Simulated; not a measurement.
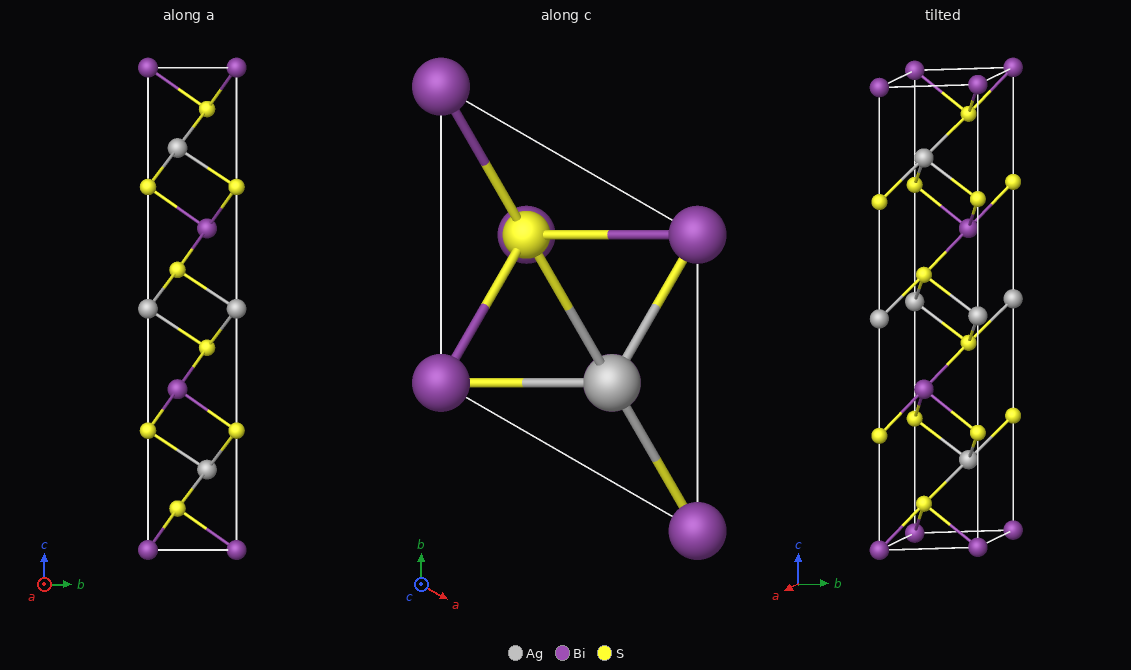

Drawn in the ball-and-stick manner and seen along the a axis, along the c axis and slightly off an axis. The conventional unit cell is drawn as a box.

A stick is drawn for Ag–S up to 3.25 Å, Bi–S up to 3.29 Å (cut-off distances).

Q: Count the atoms and give the formula.

A: AgBiS$_{2}$. The cell holds 3 Ag, 3 Bi, 6 S, counting shared atoms by their share.

Q: To which lattice type does it belong?

A: Rhombohedral (trigonal R) lattice; the crystal system is trigonal.

Q: Give the space group.

A: R-3m (No. 166), with Ag on 3b, Bi on 3a and S on 6c.

Q: Which textbook structure type do you recognise?

A: Α-NaFeO₂ type.

The model was built from a structure listed in the Materials Project. Later steps of the study changed the cell or its atoms. It was set up as input for a calculation with the program.

Run time: the PBE dynamics run behind this (16 atoms in its input) was stopped at its time limit after 5 min of wall time on 4 threads (processor not recorded). The program was a development build.
